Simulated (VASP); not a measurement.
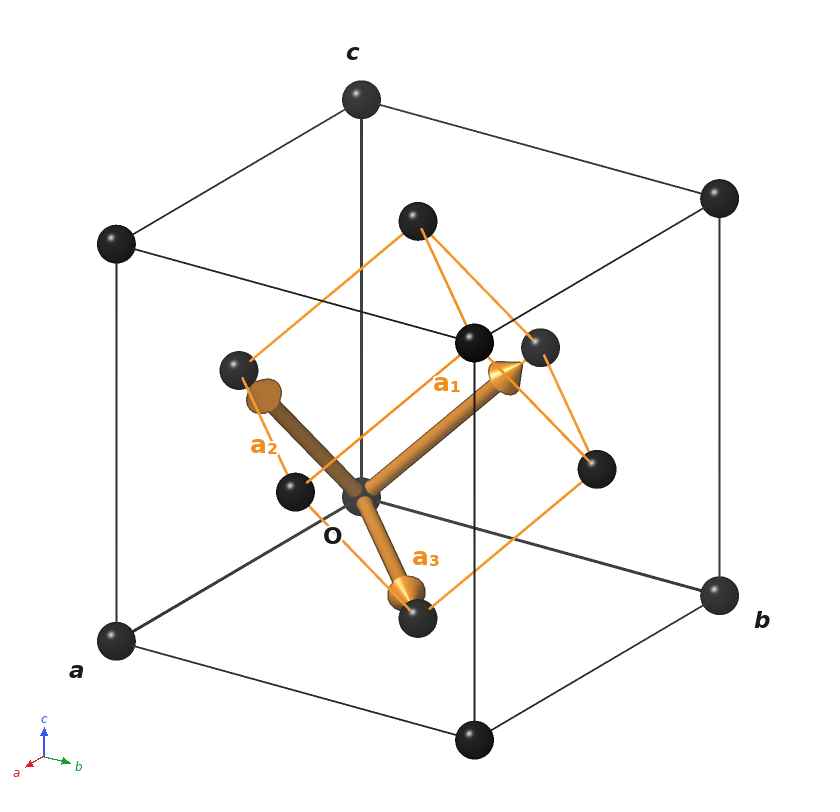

The conventional cell (thin) and a primitive cell (coloured, vectors a₁, a₂, a₃), with the lattice points alone. Crystal: NbC, an entry of the Crystallography Open Database, as set up for an electronic-structure calculation. Geometry calculated from the standardised cell; symmetry tolerance 0.002 Å.

a = 4.469 Å, b = 4.469 Å, c = 4.469 Å, α = 90.00°, β = 90.00°, γ = 90.00°.

**What is the centring, and how are the primitive vectors built?**

F, face-centred cubic, with lattice points at (0, 0, 0), (1/2, 1/2, 0), (1/2, 0, 1/2), (0, 1/2, 1/2). a₁ = 1/2 b + 1/2 c; a₂ = 1/2 a + 1/2 c; a₃ = 1/2 a + 1/2 b.

**Give the primitive cell's size and content.**

Edges 3.160, 3.160, 3.160 Å; angles 60.00°, 60.00°, 60.00°; volume 22.32 Å³, 1/4 of the conventional cell; 2 of its 8 atoms.

Run time: the PBE single point behind this (2 atoms in its input) took 10 s on one MPI rank of Intel Xeon Platinum 8488C (Sapphire Rapids). Launch command: `mpirun -np 1 vasp_std > vasp.out`. The host was shared with other jobs.
